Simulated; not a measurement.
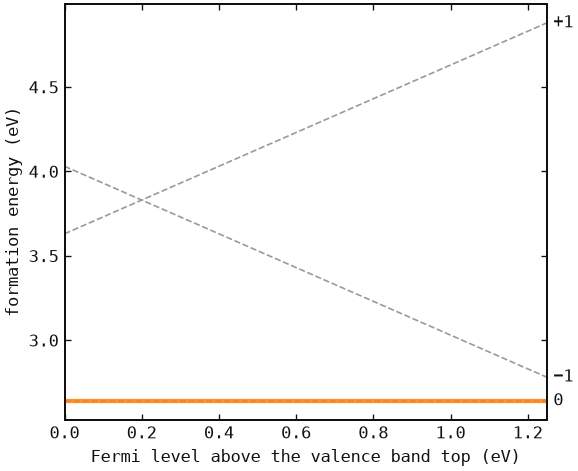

The figure shows the formation energy of each charge state against the Fermi level for substitution (removed P, added Sb) in BP. The thick line follows the lowest charge state; the axis spans the host's computed gap.

Starting cell:
```xyz
2
Lattice="0.0000 2.2741 2.2741 2.2741 0.0000 2.2741 2.2741 2.2741 0.0000" Properties=species:S:1:pos:R:3 pbc="T T T"
B     0.0000    0.0000    0.0000
P     1.1370    1.1370    1.1370
```

Calculation: charge states of a point defect in a periodic supercell, each relaxed, energies over the elements' standard states with the Fermi level at the host's valence band top, point-charge and potential alignment terms added, no band filling term, levels over that top; plane waves with PAW datasets; energies extrapolated to zero smearing. Level: PBE, allowed.

- host atoms in supercell: 32
- wave cutoff: 420 eV
- k mesh: 2×2×2
- occupations: Gaussian
- smearing width: 0.01 eV
- k shift: (0.5, 0.5, 0.5) (mesh steps)
- start displacement: 0.05 Å
- defect kind: substitution
- removed element: P
- added element: Sb
- defect place: (0.25, 0.25, 0.25) (fraction of the host cell vector)
- host gap: 1.249 eV
- static dielectric xx yy zz: (9.26, 9.26, 9.26)

### At which Fermi levels does the stable charge change?

Of the charges run, 0 is the lowest at every Fermi level in the gap, so no transition level between them lies inside it.

### Which charge is stable in p-type, intrinsic and n-type conditions?

Of the charges run, the lowest is 0 at the valence band top, 0 at mid-gap and 0 at the conduction band bottom, 1.25 eV higher.

### What is the formation energy at mid-gap?

With the Fermi level at mid-gap the formation energy is 2.6 eV against the elements' standard states.

Caveats: charged cell in a neutralising background; coarse k mesh; fractional moment from partly filled bands; narrow smearing for a metal; potential alignment in doubt; random start near the defect, other minima possible; small supercell.

Wall-clock times with 32 atoms in the input: PBE single point, 1.7 s; PBE relaxation (3 runs), 25 to 91 s each. They ran on 4 threads of Arm Neoverse V2. Launch command of the longest: `dft run input.yaml --threads 4 --pin off --max-ram 10240MiB --backend cpu --events-out ev --progress --plain --runs-dir out`. The times give a sense of scale, and aren't a controlled comparison. The machines were shared with other jobs. The program was a development build.
